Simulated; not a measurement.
Start from this file.

```
CELL_PARAMETERS angstrom
3.43074 0.00000 0.00000
0.00000 3.43074 0.00000
0.00000 0.00000 3.43074
ATOMIC_POSITIONS crystal
Ti 0.00000 0.00000 0.00000
Ti 0.50000 0.50000 0.50000
```

> Interpret the file: composition, symmetry and coordination.

The element is titanium. Space group Im-3m (No. 229), lattice body-centred cubic. Its structure type: body-centred cubic (W type). The cell holds two atoms. Around each Ti lie eight Ti in a cubic arrangement at 2.97 Å. Some metal-metal contacts may not be counted. The bonds build a three-dimensional framework.

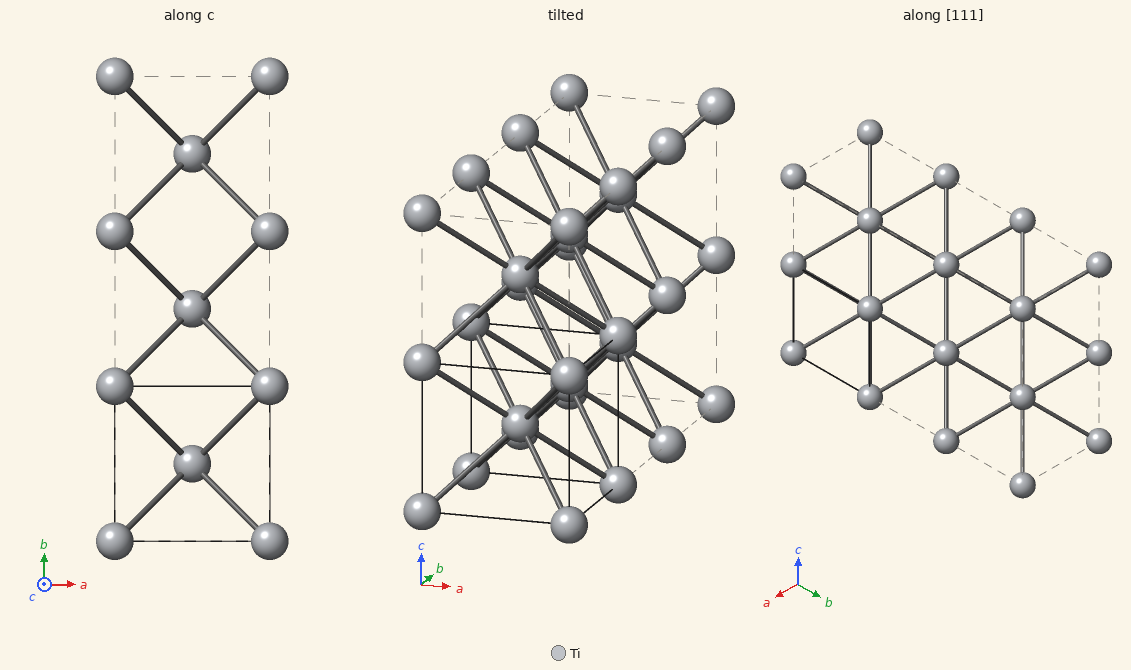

Drawn in the ball-and-stick manner and seen along the c axis, slightly off an axis and along [111]. Shown are 1×3×2 repeats of the conventional unit cell, one of them outlined in solid lines. Colours: titanium light grey.

Starting structure: a measured structure from the Crystallography Open Database. The cell was then strained or its atoms displaced on purpose. The program was used for an electronic-structure calculation on it.

At this level of theory the cell isn't at rest (stretched, at -16 GPa), so its distances can differ from those at equilibrium, the more so the softer the solid.

Cost: the PBEsol single point behind this took 2.3 s on one thread (processor not recorded). The program was a development build.
